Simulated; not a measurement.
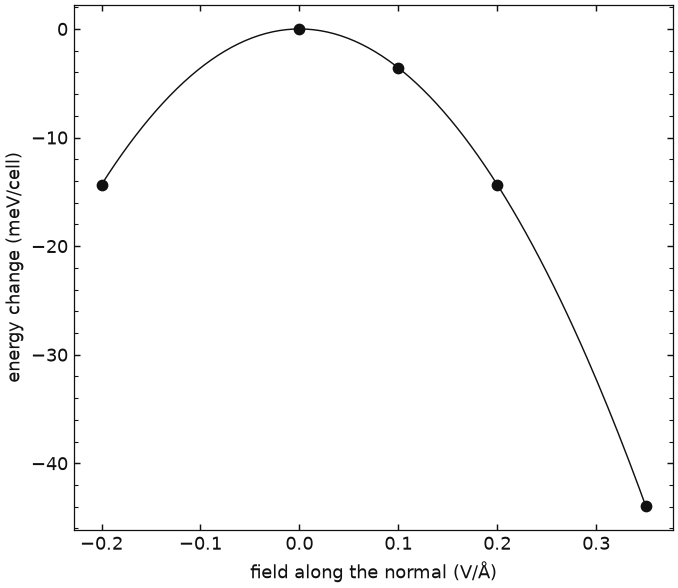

The picture above shows the energy change against field along the normal for TiCl₃ (a slab or sheet, periodic in two directions).

The given structure:
```xyz
8
Lattice="5.9703 0.0000 0.0000 -2.9851 5.1704 0.0000 0.0000 0.0000 31.6121" Properties=species:S:1:pos:R:3 pbc="T T T"
Cl    1.9595    3.4999   14.3960
Cl   -1.0256    5.1175   14.3960
Cl   -0.9339    1.7235   14.3960
Ti    0.0000    3.4469   15.8060
Ti    0.0000    0.0000   15.8061
Cl    1.0256    5.1175   17.2162
Cl   -1.9595    3.4999   17.2162
Cl    0.9339    1.7235   17.2162
```

How it was computed, with an electronic-structure code: a free-standing sheet in an external electric field along +c, atoms held, the sheet is isolated along c, plane waves with PAW datasets, Γ-centred k mesh. Level: PBE with D3(BJ), collinear spin.

wave cutoff 420 eV; k mesh 6×6×1; occupations Gaussian; smearing width 0.1 eV; cell kind slab; boundary isolated.

Q: What polarisability and permanent dipole follow from the curve?

A: A parabola through the points at small field, E = −pF − αF²/2, gives a polarisability α of 0.72 e·Å²/V per cell and a dipole p of 0.000 e·Å, zero within the fit.

Q: How does the energy change depend on the field?

A: Among the computed points it is highest at 0.00 V/Å and falls on both sides, to −14.34 meV/cell at −0.20 V/Å and −43.92 meV/cell at 0.35 V/Å, as the field polarises the system.

Limits of the calculation: structure snapped to symmetry; xc potential rough in thin density.

The computed values:

```
field along the normal (V/Å)  energy change (meV/cell)
                       -0.20                    -14.34
                        0.00                      0.00
                        0.10                     -3.58
                        0.20                    -14.34
                        0.35                    -43.92
```

Time and hardware: 4 timed runs behind this (PBE+D3(BJ) single point; inputs of 8 atoms) took 22 to 30 s of wall time each, on 4 threads of Intel Xeon 6975P-C (Granite Rapids). Launch command: `dft run input.yaml --threads 4 --pin off --max-ram 10240MiB --backend cpu --events-out ev --progress --plain --runs-dir out`. The hosts were shared, so the times are rough. The program was a development build.
